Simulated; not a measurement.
Cell and atoms:

```
P Ga
1.0
     7.69113    0.00000    0.00000
     0.00000    3.84557    0.00000
     0.00000    0.00000   21.79806
P Ga
6 6
Direct
  0.50000 0.50000 0.33855
  0.00000 0.50000 0.33855
  0.75006 0.00513 0.48159
  0.25006 0.99899 0.46143
  0.03548 0.49282 0.60114
  0.46463 0.49279 0.60114
  0.25000 0.50000 0.40093
  0.75000 0.50000 0.40093
  0.46856 0.99324 0.53298
  0.03155 0.99328 0.53298
  0.75005 0.49617 0.56722
  0.25001 0.95761 0.66145
```

Before looking at a picture, describe the arrangement of atoms.

The material is GaP. The cell comprises 6 formula units: 6 Ga, 6 P. Taking every contact within bonding distance, one finds Ga 2 to 4 (mean 3.7) and P 2 to 6 (mean 3.7).

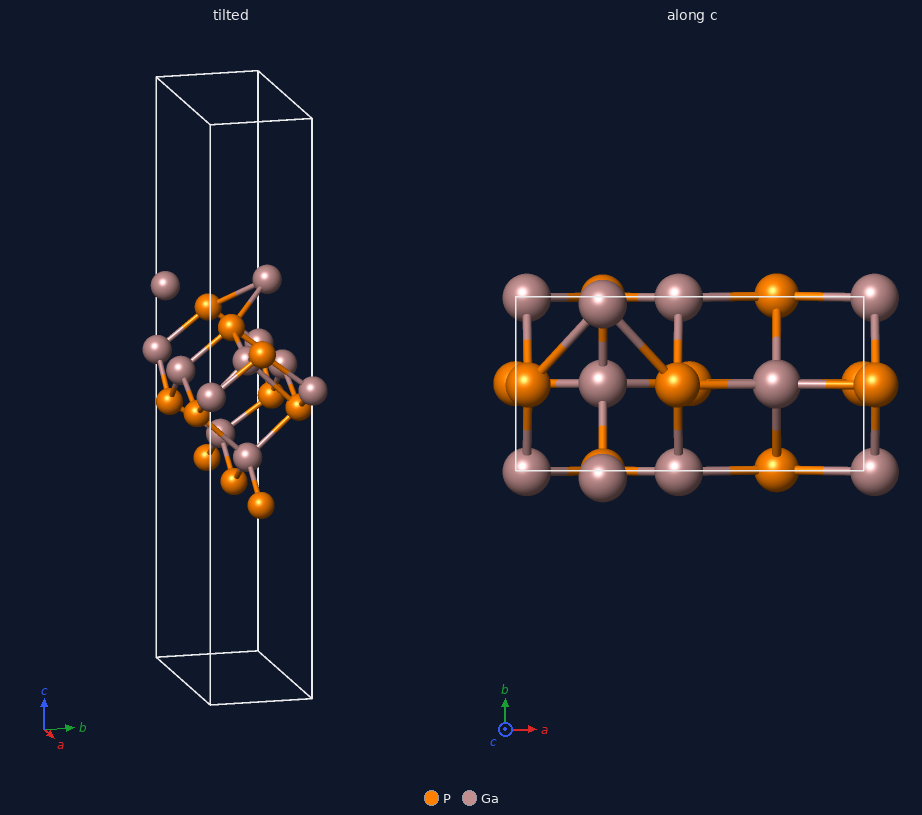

Crystal structure, ball-and-stick style, seen slightly off an axis and along the c axis. Lines trace the edges of the simulation cell.

The model was built from a structure based on an entry of the Crystallography Open Database, from which, or from its relaxed cell, a slab was cut. The cell was then strained or its atoms displaced on purpose. The atoms were relaxed in a fixed cell with the program, DFT PBEsol, scalar-relativistic, plane waves, PAW, but for four held in place.

Some atoms or directions were held in place while the rest relaxed, and force components of up to 0.6 eV/Å remain.

The PBEsol relaxation behind this (12 atoms in its input) took 2.5 min of wall time on 4 threads of Intel Xeon 6975P-C (Granite Rapids), with a peak memory of 1.5 GiB. The command was `dft run input.yaml --threads 4 --pin off --max-ram 10240MiB --backend cpu --events-out ev --progress --plain --runs-dir out`. The host was shared, so the time is rough. The program was a development build.
